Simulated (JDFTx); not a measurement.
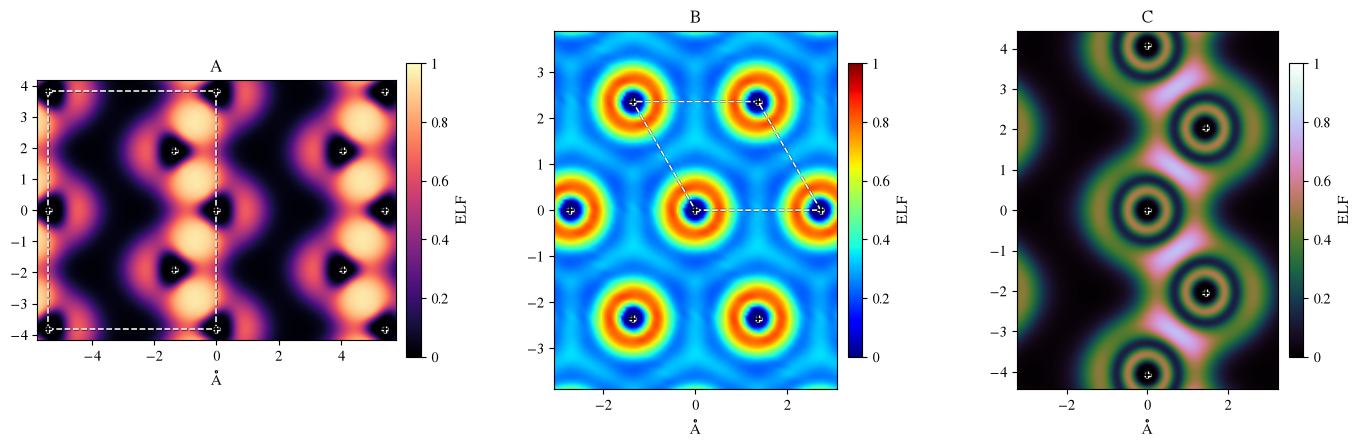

The electron localisation function of 3 systems, each on a plane through atoms (crosses mark nuclei in the plane).

These are results of Kohn-Sham DFT of a periodic cell, PBEsol, PseudoDojo-SR-PBEsol-0.4.1-standard (JDFTx), not measurements.

System 1: Si, the (101) plane of the conventional cell. Space group Fd-3m; a cell that goes back to a database of computed crystals (as listed there, or changed since), not necessarily the ambient phase.

```
CELL_PARAMETERS angstrom
5.40717 0.00000 0.00000
0.00000 5.40717 0.00000
0.00000 0.00000 5.40717
ATOMIC_POSITIONS crystal
Si 0.00000 0.00000 0.00000
Si 0.50000 0.50000 0.00000
Si 0.50000 0.00000 0.50000
Si 0.00000 0.50000 0.50000
Si 0.25000 0.25000 0.25000
Si 0.75000 0.75000 0.25000
Si 0.75000 0.25000 0.75000
Si 0.25000 0.75000 0.75000
```

System 2: Ge, the (011) plane of the conventional cell. Space group Fd-3m; computed pressure about −3 GPa in this cell.

System 3: Ru, the (001) plane of the conventional cell. Space group P6₃/mmc; computed pressure about −12 GPa in this cell.

```xyz
2
Lattice="2.7237 0.0000 0.0000 -1.3619 2.3588 0.0000 0.0000 0.0000 4.3103" Properties=species:S:1:pos:R:3 pbc="T T T"
Ru    1.3619    0.7863    3.2327
Ru    0.0000    1.5725    1.0776
```

Question: Which map belongs to which system?

Answer: Panel A is system 1, Si: the plane holds Si. Si–Si (2.34 Å): the ELF peaks at about 0.95 between the atoms (localised, covalent bonding). Panel B is system 3, Ru: the plane holds Ru. Ru–Ru (2.72 Å): the ELF is about 0.30 at the midpoint. Panel C is system 2, Ge: the plane holds Ge. Ge–Ge (2.50 Å): the ELF peaks at about 0.75 between the atoms; localised, covalent bonding.

Timing: 3 timed runs behind this (PBEsol equation of state; inputs of 2 atoms) took 10 to 87 s of wall time each, on one thread of various AMD EPYC and Intel Xeon processors. Launch command of the longest: `jdftx -c 1 -i Ru.in -o Ru.out`. The hosts were shared, so the times are rough.
